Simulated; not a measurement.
Read the following structure.

```cif
data_structure
_symmetry_space_group_name_H-M 'P 1'
_symmetry_Int_Tables_number 1
_cell_length_a 4.2427
_cell_length_b 4.2427
_cell_length_c 17.3182
_cell_angle_alpha 90.000
_cell_angle_beta 90.000
_cell_angle_gamma 120.000
_cell_volume 269.97
loop_
_atom_site_label
_atom_site_type_symbol
_atom_site_fract_x
_atom_site_fract_y
_atom_site_fract_z
_atom_site_occupancy
Ge1 Ge 0.33333 0.66667 0.90091 1
Ge2 Ge 0.66667 0.33333 0.09909 1
Sb1 Sb 0.00000 0.00000 0.68796 1
Sb2 Sb 0.00000 0.00000 0.31204 1
Te1 Te 0.00000 0.00000 0.00000 1
Te2 Te 0.66667 0.33333 0.80518 1
Te3 Te 0.33333 0.66667 0.19482 1
Te4 Te 0.33333 0.66667 0.58974 1
Te5 Te 0.66667 0.33333 0.41026 1
```

Question: Summarise the structure in words.

Answer: Chemical formula Ge$_{2}$Sb$_{2}$Te$_{5}$. The atoms follow space group P-3m1 (No. 164); the Bravais lattice is primitive hexagonal. Cell content: 2 Ge, 2 Sb, 5 Te, that is 1 formula unit. Each Ge has six Te in an octahedral arrangement at 2.96 to 2.99 Å. Each Sb atom is coordinated by six Te in a distorted octahedral arrangement at 2.98 to 3.18 Å. Te takes three kinds of site: 1a with six Ge in an octahedral arrangement at 2.99 Å; 2d with three Ge and three Sb in a distorted octahedral arrangement (2.96 Å to Ge, 3.18 Å to Sb); 2d with three Sb in a trigonal pyramidal arrangement at 2.98 Å. The contacts within bonding distance build Ge2Sb2Te5 layers parallel to (001).

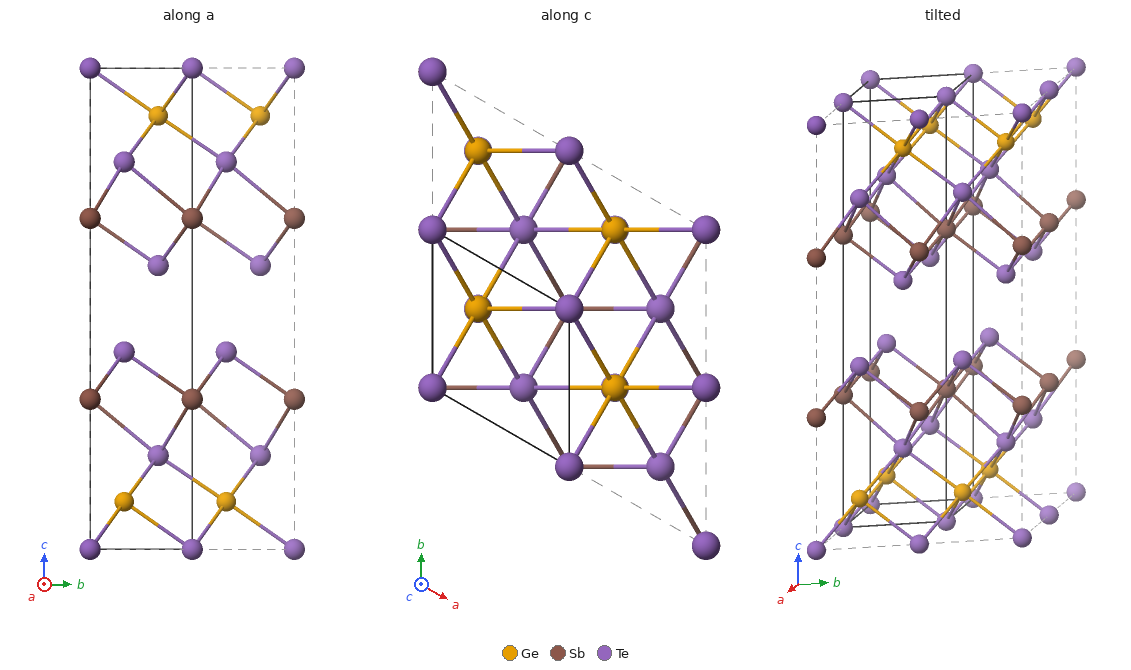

Ball-and-stick representation of a periodic structure, projected along the a axis, along the c axis and slightly off an axis. The drawing covers 2×2×1 cells, and the solid lines enclose one conventional unit cell.

The cell started as a structure listed in the Materials Project. Earlier steps of the study may have refined or changed the cell and positions. It was the input of a calculation with the program.

Cost: the PBE0 single point behind this (9 atoms in its input) took 3.9 min on one NVIDIA H100 GPU, with 2 threads of AMD EPYC 7R13 (Zen 3). The host was shared, and the program was a development build.
